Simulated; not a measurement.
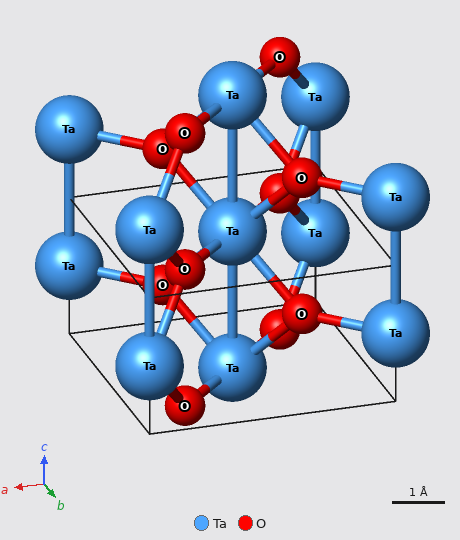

The starting point is solid TaO$_{2}$ (set up in P4_2/mnm). A ball-and-stick model of the cell of the calculation, repeated 1 × 1 × 2 with one cell outlined, seen from a free direction.

These are results of DFT PBE, scalar-relativistic, plane waves, PAW, not measurements. Settings: plane-wave cutoff 420 eV; k-point mesh 8 × 8 × 12; occupations gaussian; smearing width 0.1 eV; no spin polarisation.

Change: The volume is changed by +10.0 %. The cell's shape and the atoms are relaxed at that volume.

Input
```yaml
crystal:
  lattice:
    - [5.1502333095, 0.0, 0.0]
    - [0.0, 5.1502333095, 0.0]
    - [0.0, 0.0, 2.978594039]
  atoms:
    - { symbol: Ta, position: [0.0, 0.0, 0.5] }
    - { symbol: Ta, position: [0.5, 0.5, 0.0] }
    - { symbol: O, position: [0.7117677586, 0.2882322414, 0.5] }
    - { symbol: O, position: [0.2882322414, 0.7117677586, 0.5] }
    - { symbol: O, position: [0.2117677586, 0.2117677586, 0.0] }
    - { symbol: O, position: [0.7882322414, 0.7882322414, 0.0] }
basis:
  ecutwfc: 420
kpoints:
  mp_grid: { grid: [8, 8, 12] }
hamiltonian:
  xc: pbe
scf:
  occupations: { method: gaussian, width: 0.1 }
output:
  forces: true
  stress: true
  eigenvalues: true
relax:
  adjacent_minimum: "off"
  f_tol: 0.01
  max_steps: 30
  cell: { stress_tol: 0.1, fix: [volume] }
```

Command:
```bash
dft run input.yaml --threads 1 --pin off --max-ram 2560MiB --backend cpu --events-out ev --progress --plain --runs-dir out
```

Q: What does the calculation give for the changed structure?

A: Energy change: +79.1 meV per atom. The pressure goes from 0.0 to −19.3 GPa. Cell: a = b 4.996 → 5.147 Å (+3.0 %), c 2.878 → 2.982 Å (+3.6 %). Volume +10.0 %. The largest moves relative to the cell, 0.029 Å, are those of O3, O4, O5 and O6. O5 goes along [−1 −1 0]. Ta stays in place. Among the bonded contacts that change: Ta–Ta 2.878 → 2.982 Å, O–Ta 2.022 → 2.112 Å, O–Ta 2.086 → 2.134 Å. The space group stays P4_2/mnm (No. 136).

The changed structure in the same view:

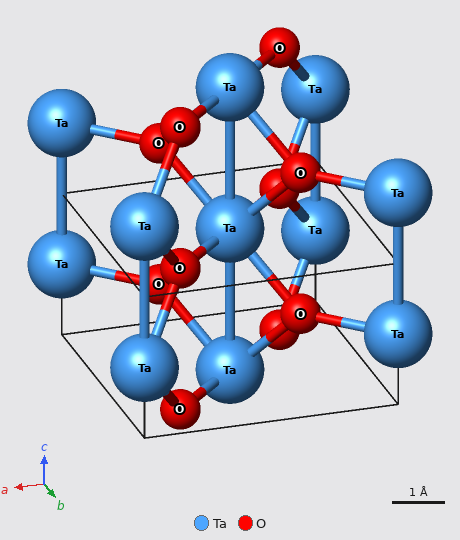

Wall-clock times with 6 atoms in the input: PBE fixed-volume relaxation, 66 s on one thread of Arm Neoverse V1; PBE cell relaxation, 1.7 min on one thread of Intel Xeon at 2.7 GHz. Each time covers all that its run computed. The hosts were shared with other jobs. The program was a development build.
